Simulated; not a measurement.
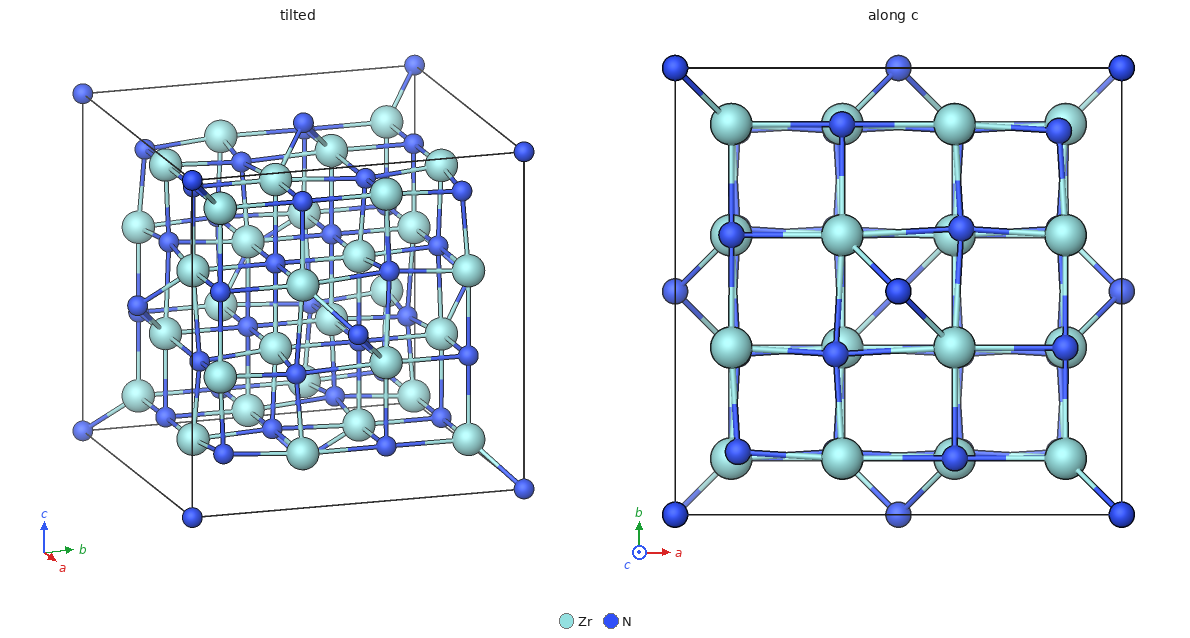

Ball-and-stick representation of a periodic structure, projected slightly off an axis and along the c axis. The lines enclose the conventional unit cell; boundary atoms appear with their images. Cell: a = 9.189 Å, b = 9.189 Å, c = 9.189 Å, α = 90.00°, β = 90.00°, γ = 90.00°.

The structure is one of Zr$_{8}$N$_{9}$. The atoms follow space group F-43m (No. 216); the Bravais lattice is face-centred cubic. It has 68 atoms to the cell (32 Zr, 36 N). Zr takes two kinds of site: 16e with six N in a distorted octahedral arrangement at about 2.2 to 2.3 Å; 16e with seven N at about 2.0 to 2.5 Å. N takes three kinds of site: 16e with six Zr in a distorted octahedral arrangement at about 2.2 to 2.5 Å; 16e with six Zr in an octahedral arrangement at about 2.3 Å; 4a with four Zr in a tetrahedral arrangement at about 2.0 Å. Some metal-metal contacts may not be counted. The bonds build a three-dimensional framework.

It derives from a structure listed in the Materials Project, repeated into a supercell with a point defect put in. Later steps of the study changed the cell or its atoms. The atoms were relaxed in a fixed cell with DFT PBE, scalar-relativistic, plane waves, PAW.

Run time: a run of the PBE relaxation behind this (17 atoms in its input) took 68 s of wall time on 4 threads of Intel Xeon Platinum 8581C (Emerald Rapids), with a peak memory of 1.1 GiB. The command was `dft run input.yaml --threads 4 --pin off --max-ram 8192MiB --backend cpu --events-out ev --progress --plain --runs-dir out`. The host was shared with other jobs. The program was a development build.
